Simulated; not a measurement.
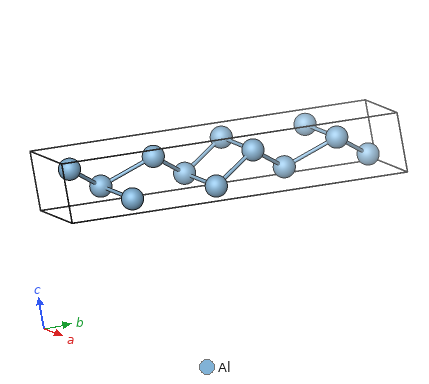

Ball-and-stick drawing of the structure, looking from a general direction. The lines enclose the conventional unit cell; boundary atoms appear with their images.

Al, space group C2/c (No. 15), a = 2.78 Å, b = 18.17 Å, c = 2.78 Å, α = 90.00°, β = 109.47°, γ = 90.00°.

All computed values are from DFT PBEsol, scalar-relativistic, plane waves, PAW. Settings: wavefunction cutoff 420 eV, k-points about 0.11 Å⁻¹ apart, Gaussian smearing of 0.15 eV, no spin polarisation.

Classify it as metallic or gapped, with the value.

Answer. No gap: in this calculation bands cross the Fermi level.

What is the pressure at this volume?

Answer. The computed pressure is 0.9 GPa (compressed: it would expand). The stress isn't hydrostatic: its largest component is 1.9 GPa in size.

The structure was taken from a structure listed in the Materials Project. The cell was then strained or its atoms displaced on purpose. It went into a calculation with the program.

Cost: the PBEsol single point behind this (4 atoms in its input) took 14 s of wall time on 2 threads of AMD EPYC 9R45 (Zen 5), with a peak memory of 1.8 GiB. The host was shared, and the program was a development build.
